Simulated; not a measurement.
System: RbHO.

Input file:

```
crystal:
  lattice:
    - [4.1192519699, 0.0, -0.0151769099]
    - [0.0, 4.2198559181, 0.0]
    - [-2.0372252599, 0.0, 5.4261542765]
  atoms:
    - { symbol: Rb, position: [0.1380752405, 0.7629491154, 0.2760201801] }
    - { symbol: Rb, position: [0.8619247595, 0.2629491154, 0.7239798199] }
    - { symbol: H, position: [0.465691442, 0.8953932288, 0.9314296874] }
    - { symbol: H, position: [0.534308558, 0.3953932288, 0.0685703126] }
    - { symbol: O, position: [0.3993948739, 0.7396946557, 0.7992811884] }
    - { symbol: O, position: [0.6006051261, 0.2396946557, 0.2007188116] }
kpoints:
  mp_grid: { grid: [6, 6, 6] }
  band_path:
    path:
      - [0.0, 0.0, 0.0]
      - [0.0, 0.5, 0.0]
      - [0.0, 0.5, 0.5]
      - [0.0, 0.0, 0.5]
      - [-0.5, 0.0, 0.5]
      - [-0.5, 0.5, 0.5]
      - [-0.5, 0.5, 0.0]
      - [-0.5, 0.0, 0.0]
      - [0.0, 0.0, -0.020833]
    npoints: 1
hamiltonian:
  xc: lda
scf:
  occupations: { method: fixed }
  n_extra_bands: 5
output:
  forces: true
  stress: true
  eigenvalues: true
  write_density: true
  write_potential: true
  elf: true
  volumetric_format: npy
```

Run with:

```sh
dft run input.yaml --threads 4 --pin off --max-ram 5529MiB --backend cpu --events-out ev --progress --plain --runs-dir out
```

Below, planes, directions and counts refer to the conventional cell (a = 4.12 Å, b = 10.84 Å, c = 4.22 Å, α = 90.00°, β = 90.00°, γ = 89.97°).

Space group Cmc2₁ (the run itself found P21); a cell that goes back to a database of computed crystals (as listed there, or changed since), not necessarily the ambient phase; started from the database structure prototype, which need not be the ambient phase; not relaxed (largest force 0.8 eV/Å); computed pressure about −2 GPa in this cell.

Theory: DFT, LDA, plane waves, PAW.

Q: What can the converged valence pseudo-density and electron localisation function tell about the bonding?

A: O–H (0.97 Å): ρ at the midpoint is about 3.7 e/Å³; the ELF climbs to about 0.95 towards the hydrogen, as it does in any bond to H: a covalent bond by its length.
Rb–O (2.84 Å): ρ is about 0.13 e/Å³ halfway; the ELF is about 0.05 at the midpoint; an ionic contact with no shared pair.

Q: Does the calculation give a band gap?

A: It is gapped, with a Kohn–Sham gap of 3.4 eV at the computed k-points, an upper bound to the gap of this method.

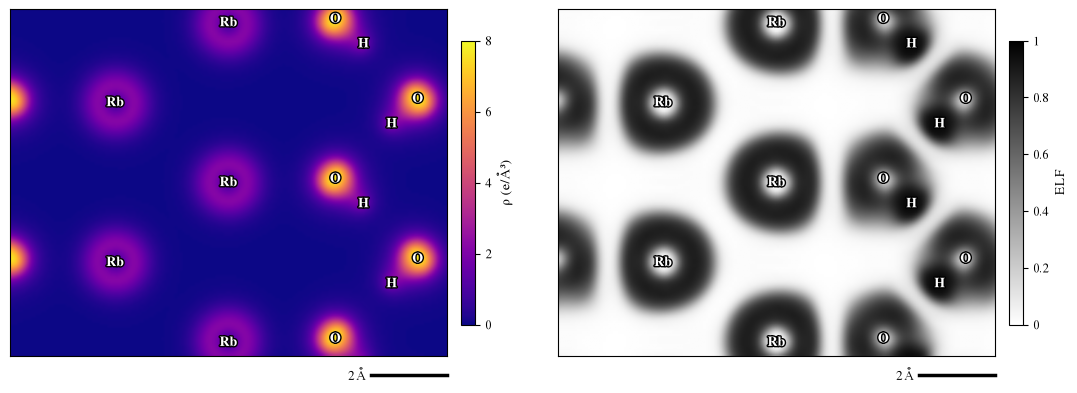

Computed valence pseudo-density and electron localisation function on the (100) plane of the conventional cell, in this order. 

Cost: the LDA single point behind this (6 atoms in its input) took 3.1 s on 4 threads of Intel Xeon 6975P-C (Granite Rapids), with a peak memory of 0.48 GiB. The host was shared, and the program was a development build.
